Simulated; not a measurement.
**From Au to AgAu₅**

System: Au (R-3m, 6 atoms in the cell).
Method of run 1: DFT, PBE, plane waves, PAW, no spin polarisation.
System of run 2: AgAu₅ (P-3m1, 6 atoms in the cell).

On run 1: The structure derives from a Materials Project entry. On run 2: The structure derives from a Materials Project entry. Text and figures count atoms from 1; the logs count them from 0 in places.

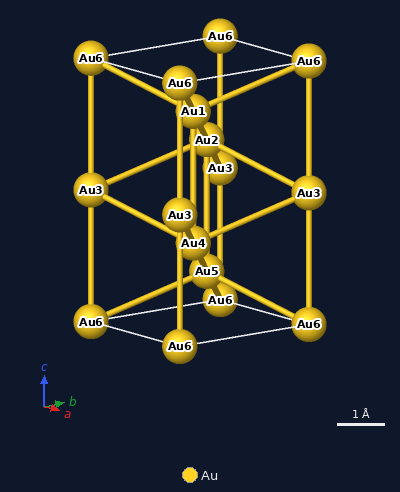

Fig. 1: The structure as given in the input (ball-and-stick view of the cell of the calculation, seen slightly off an axis; atoms are numbered from 1 in the order of the input).

### Input file, run 1
```yaml
crystal:
  lattice:
    - [0.0, 3.3153586178, -3.3153586178]
    - [3.3153586178, -3.3153586178, 0.0]
    - [-3.2783968987, -3.2783968987, -3.2783968987]
  atoms:
    - { symbol: Au, position: [0.6666666667, 0.3333333333, 0.8333333333] }
    - { symbol: Au, position: [0.3333333333, 0.6666666667, 0.6666666667] }
    - { symbol: Au, position: [0.0, 0.0, 0.5] }
    - { symbol: Au, position: [0.6666666667, 0.3333333333, 0.3333333333] }
    - { symbol: Au, position: [0.3333333333, 0.6666666667, 0.1666666667] }
    - { symbol: Au, position: [0.0, 0.0, 0.0] }
basis:
  ecutwfc: 420
  xc_grid: 4
kpoints:
  mp_grid: { grid: [12, 12, 6] }
hamiltonian:
  xc: pbe
scf:
  occupations: { method: gaussian, width: 0.1 }
  mixing: { algorithm: anderson, beta: 0.3 }
output:
  forces: true
  eigenvalues: true
  stress: true
```

Command:
```bash
dft run input.yaml --threads 1 --pin off --max-ram 2560MiB --backend cpu --events-out ev --progress --plain --runs-dir out
```

Hardware: 1 thread of Arm Neoverse V2, 24 GiB of memory available, shared host.

### Output, shortened to warnings, some set-up lines, iterations and results (run 1)
```
Basis set: ecut = 420 eV, 2125 PW (Γ), exchange–correlation on 128×128×160 points (64 copies of the dense FFT grid, shifted against one another)
Symmetry: 72 space group operations
k-points: 100 of 864
Initial density: superposition of atomic densities (neutral atoms: chi_scale 0, normalization atom), corrected by the library's trained network
[...]
SCF iter   1: F=—  HF=-78895.838948 eV  |F-HF|=—  |Δ(HF+E_count)|=         —  Δρ=2.04e-3  dr2=9.63e-4  ethr=1.77e-3  ⟨swp⟩=5.2  Hψ=21885  notcnv=0  defer=172
SCF iter   2: F=—  HF=-78895.842794 eV  |F-HF|=—  |Δ(HF+E_count)|=   3.85e-3  Δρ=1.49e-3  dr2=5.35e-4  ethr=8.45e-7  ⟨swp⟩=2.8  Hψ=15022  notcnv=0  defer=217  κ⁻¹=1.0e0(r=1)
SCF iter   3: F=—  HF=-78895.843551 eV  |F-HF|=—  |Δ(HF+E_count)|=   7.56e-4  Δρ=1.64e-4  dr2=1.59e-5  ethr=4.70e-7  ⟨swp⟩=2.0  Hψ=9629  notcnv=0  defer=217  κ⁻¹=7.7e-4(r=2)
SCF iter   4: F=—  HF=-78895.843510 eV  |F-HF|=—  |Δ(HF+E_count)|=   4.07e-5  Δρ=1.32e-4  dr2=9.84e-6  ethr=1.39e-8  ⟨swp⟩=1.0  Hψ=6357  notcnv=0  defer=217  κ⁻¹=4.2e-4(r=3)
SCF iter   5: F=—  HF=-78895.843513 eV  |F-HF|=—  |Δ(HF+E_count)|=   2.64e-6  Δρ=3.31e-5  dr2=6.29e-7  ethr=8.63e-9  ⟨swp⟩=2.1  Hψ=10993  notcnv=0  defer=217  κ⁻¹=1.0e-6(r=4)
SCF iter   6: F=-78895.843513 eV  HF=-78895.843513 eV  |F-HF|=1.28e-7  |Δ(HF+E_count)|=   2.61e-8  Δρ=1.53e-5  dr2=6.06e-8  ethr=8.77e-11  ⟨swp⟩=8.0  Hψ=34610  notcnv=0
SCF 1 converged in 6 iterations: F = -78895.843513 eV  dr2 = 6.06e-8
SCF converged after 6 iterations
Stability not checked: this state was not tested for a lower state beside it, because the mixer in use, unlike msr1, does not test its closes by its own steps (another_mixer; see scf.mixing.algorithm and scf.lower_state_search)
Free energy (F): -78895.843513 eV
Harris-Foulkes:  -78895.843513 eV  (|F-HF|=1.28e-7)
Internal energy: -78895.834021 eV  (E = F + TS)
E sigma→0 (E₀):  -78895.838767 eV
Entropy (-TS):   -0.009492 eV (-1.582 meV/atom)
Fermi energy:    19.171158 eV
--- Per-component energies (eV) ---
  E_band       = -1387.107138
  E_kinetic    = 3624.782238
  E_local      = -10716.177182  (includes V_loc(G=0)·N_el)
  E_nonlocal   = 445.492213
  E_hartree    = 4538.454369
  E_xc         = -1366.122973
  E_vxc        = -1648.747671  (∫ρ·V_xc dr)
  E_paw        = -58240.215446  (= ΣΔE_a)
  E_vpaw       = -2169.364392  (= ΣTr[D̂ρ^β])
  E_aug_tail   = 0.008759  (compensation charges beyond the density's cutoff)
  E_ewald      = -17182.055998
  E_smearing   = -0.009492  (= −TS)
  E_closure    = 0.000000  (closes the sum)
  Σ components = -78895.843513   (vs F -78895.843513, Δ=0.00e0)
--- Forces (eV/Å), atoms counted from 1 ---
  atom   1  Au     0.00000000     0.00000000     0.00000000
  atom   2  Au    -0.00000000    -0.00000000     0.00000000
  atom   3  Au    -0.00000000     0.00000000    -0.00000000
  atom   4  Au     0.00000000     0.00000000     0.00000000
  atom   5  Au     0.00000000     0.00000000     0.00000000
  atom   6  Au    -0.00000000     0.00000000     0.00000000
  max |Σ_I F_I| component: 6.18e-26 eV/Å
--- Stress (GPa, compression-positive) ---
       -0.008530       0.002410       0.002410
        0.002410      -0.008530       0.002410
        0.002410       0.002410      -0.008530
  P = ⅓ Tr σ = -0.0085 GPa (-0.085 kbar)
```

For run 2 the input was changed thus:
```diff
-    - [0.0, 3.3153586178, -3.3153586178]
-    - [3.3153586178, -3.3153586178, 0.0]
-    - [-3.2783968987, -3.2783968987, -3.2783968987]
+    - [0.0, 3.3135661065, -3.3135661065]
+    - [3.3135661065, -3.3135661065, 0.0]
+    - [-3.2760737017, -3.2760737017, -3.2760737017]
-    - { symbol: Au, position: [0.6666666667, 0.3333333333, 0.8333333333] }
-    - { symbol: Au, position: [0.3333333333, 0.6666666667, 0.6666666667] }
-    - { symbol: Au, position: [0.0, 0.0, 0.5] }
-    - { symbol: Au, position: [0.6666666667, 0.3333333333, 0.3333333333] }
+    - { symbol: Au, position: [0.6666666667, 0.3333333333, 0.8366080224] }
+    - { symbol: Ag, position: [0.3333333333, 0.6666666667, 0.6666666667] }
+    - { symbol: Au, position: [0.0, 0.0, 0.4967253109] }
+    - { symbol: Au, position: [0.6666666667, 0.3333333333, 0.3375487655] }
-    - { symbol: Au, position: [0.0, 0.0, 0.0] }
+    - { symbol: Au, position: [0.0, 0.0, -0.0042154322] }
-  ecutwfc: 420
-  xc_grid: 4
+  ecutwfc: "400 eV"
-  mixing: { algorithm: anderson, beta: 0.3 }
+accuracy: medium
```

What does this change do to the results?

The total energies belong to different systems, so their difference says nothing on which is more stable or more accurate. The volume per atom goes from 18.02 to 17.99 Å³. The number of SCF iterations is the same. The plane waves at Γ go from 2125 to 1969.

### Output, shortened to warnings, some set-up lines, iterations and results (run 2)
```
Warning: basis.ecutwfc = 400 eV is below the records' recommended 420 eV, and the density's cutoff is lower with it unless basis.ecutrho_ratio is high enough to keep the records' density cutoff: compare with a run at a higher cutoff
Basis set: ecut = 400 eV, 1969 PW (Γ), exchange–correlation on 64×64×80 points (8 copies of the dense FFT grid, shifted against one another)
Symmetry: 12 space group operations
k-points: 100 of 864
Initial density: superposition of atomic densities (neutral atoms: chi_scale 0, normalization atom), corrected by the library's trained network
[...]
SCF iter   1: F=—  HF=-73337.192350 eV  |F-HF|=—  |Δ(HF+E_count)|=         —  Δρ=2.34e-3  dr2=2.80e-3  ethr=1.77e-3  ⟨swp⟩=5.2  Hψ=21630  notcnv=0  defer=186
SCF iter   2: F=—  HF=-73337.195946 eV  |F-HF|=—  |Δ(HF+E_count)|=   3.60e-3  Δρ=1.18e-3  dr2=4.74e-4  ethr=2.45e-6  ⟨swp⟩=2.6  Hψ=14063  notcnv=0  defer=232
SCF iter   3: F=—  HF=-73337.196289 eV  |F-HF|=—  |Δ(HF+E_count)|=   3.43e-4  Δρ=2.99e-4  dr2=3.41e-5  ethr=4.16e-7  ⟨swp⟩=2.0  Hψ=9507  notcnv=0  defer=232
SCF iter   4: F=—  HF=-73337.196294 eV  |F-HF|=—  |Δ(HF+E_count)|=   4.99e-6  Δρ=4.61e-5  dr2=2.30e-6  ethr=2.99e-8  ⟨swp⟩=2.0  Hψ=9606  notcnv=0  defer=232
SCF iter   5: F=—  HF=-73337.196294 eV  |F-HF|=—  |Δ(HF+E_count)|=   8.88e-8  Δρ=1.88e-5  dr2=3.43e-7  ethr=2.02e-9  ⟨swp⟩=2.0  Hψ=9918  notcnv=0  defer=232
SCF iter   6: F=-73337.196294 eV  HF=-73337.196294 eV  |F-HF|=5.23e-8  |Δ(HF+E_count)|=   4.90e-8  Δρ=5.40e-6  dr2=6.88e-8  ethr=8.77e-11  ⟨swp⟩=9.6  Hψ=31570  notcnv=0
SCF 1 converged in 6 iterations: F = -73337.196294 eV  dr2 = 6.88e-8
SCF converged after 6 iterations
Free energy (F): -73337.196294 eV
Harris-Foulkes:  -73337.196294 eV  (|F-HF|=5.23e-8)
Internal energy: -73337.184588 eV  (E = F + TS)
E sigma→0 (E₀):  -73337.190441 eV
Entropy (-TS):   -0.011706 eV (-1.951 meV/atom)
Fermi energy:    18.703484 eV
--- Per-component energies (eV) ---
  E_band       = -1405.447064
  E_kinetic    = 3547.684163
  E_local      = -11194.338792  (includes V_loc(G=0)·N_el)
  E_nonlocal   = 451.395713
  E_hartree    = 4809.056049
  E_xc         = -1323.212983
  E_vxc        = -1608.719805  (∫ρ·V_xc dr)
  E_paw        = -52435.690217  (= ΣΔE_a)
  E_vpaw       = -2219.583914  (= ΣTr[D̂ρ^β])
  E_aug_tail   = 0.007554  (compensation charges beyond the density's cutoff)
  E_ewald      = -17192.086076
  E_smearing   = -0.011706  (= −TS)
  E_closure    = 0.000000  (closes the sum)
  Σ components = -73337.196294   (vs F -73337.196294, Δ=0.00e0)
--- Forces (eV/Å), atoms counted from 1 ---
  atom   1  Au     0.00279965     0.00279965     0.00279965
  atom   2  Ag     0.00000000     0.00000000     0.00000000
  atom   3  Au    -0.00279965    -0.00279965    -0.00279965
  atom   4  Au    -0.00234108    -0.00234108    -0.00234108
  atom   5  Au     0.00000000     0.00000000     0.00000000
  atom   6  Au     0.00234108     0.00234108     0.00234108
  max |Σ_I F_I| component: 4.34e-18 eV/Å
--- Stress (GPa, compression-positive) ---
        0.094032      -0.000459      -0.000459
       -0.000459       0.094032      -0.000459
       -0.000459      -0.000459       0.094032
  P = ⅓ Tr σ = 0.0940 GPa (0.940 kbar)
```

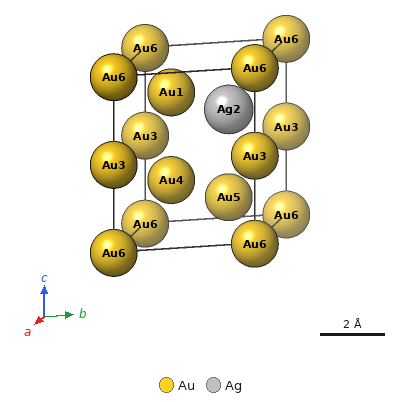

Fig. 2: The input structure of run 2 (spheres-only view of the cell of the calculation, seen slightly off an axis; atoms are numbered from 1 in the order of the input).

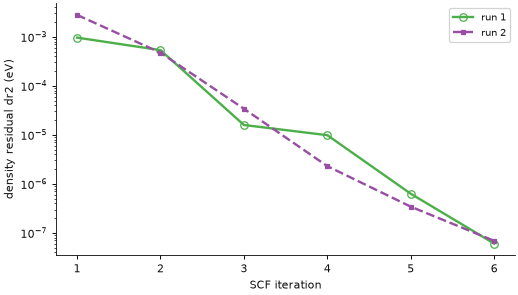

Fig. 3: Convergence of the two runs: density residual dr2 against the SCF iteration. Run 1 takes 6 iterations in all, and run 2 takes 6.

### The two runs side by side

| quantity | run 1 | run 2 |
| --- | --- | --- |
| outcome | converged | converged |
| free energy per atom (eV) | −13149.3073 | −12222.8660 |
| energy per atom, smearing taken to zero (eV) | −13149.3065 | −12222.8651 |
| gap on the mesh (eV) | 0.00 | 0.00 |
| pressure (GPa) | −0.01 | 0.09 |
| volume per atom (Å³) | 18.02 | 17.99 |
| largest force (eV/Å) | 0.000 | 0.005 |
| SCF iterations | 6 | 6 |
| irreducible k-points | 100 | 100 |
| plane waves at Γ | 2125 | 1969 |
| wall time (shared host) | 34 s | 31 s |

For both runs: Spin–orbit coupling is left out, which matters for Au. For run 2: These settings are looser than, or depart from, a standard set-up, so the numbers are not reference values for this system. Warnings: the cutoff is below the recommended one.
